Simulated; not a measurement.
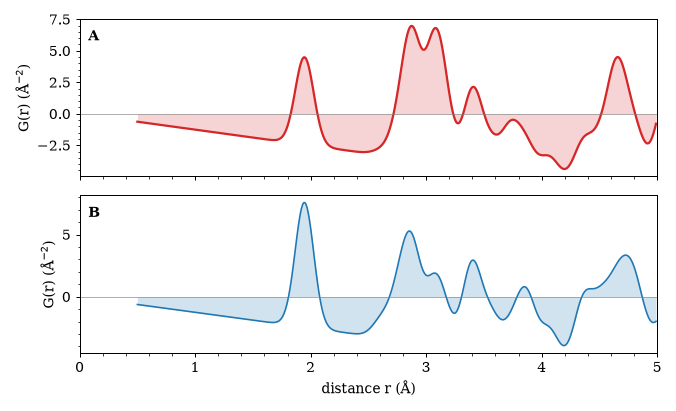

Two calculated pair distribution functions of the same structure of CuO, one with X-ray weights (atomic numbers) and one with neutron weights (tabulated coherent scattering lengths, natural isotope mix where the element has one), both with peak width σ = 0.08 Å. It is based on the input geometry of an electronic-structure calculation (not necessarily at equilibrium).

```xyz
8
Lattice="4.6530 0.0000 0.0000 0.0000 3.4100 0.0000 -0.8413 0.0000 5.0382" Properties=species:S:1:pos:R:3 pbc="T T T"
Cu    1.1633    0.8525    0.0000
Cu    0.7426    2.5575    2.5191
O     1.6955    1.4186    3.7787
O     2.1162    1.9914    1.2596
Cu    3.4898    2.5575    0.0000
Cu    3.0691    0.8525    2.5191
O    -0.6310    3.1236    3.7787
O    -0.2103    0.2864    1.2596
```

> Which curve is the neutron PDF?

Curve B is the neutron PDF and A the X-ray PDF. The weight that changes most is that of Cu–Cu (first at 2.88 Å): 0.61 for X-rays, 0.33 for neutrons.

> Give the weight with which each partial g(r) enters the total (Faber–Ziman weights, summing to 1).

| pair | X-ray | neutron |
| --- | --- | --- |
| Cu–Cu | 0.61 | 0.33 |
| Cu–O | 0.34 | 0.49 |
| O–O | 0.05 | 0.18 |

Scattering lengths used: Cu 7.72 fm, O 5.80 fm.

The run behind this (8 atoms in its input) took 41 s of wall time on 2 threads (processor not recorded). The program was a development build.
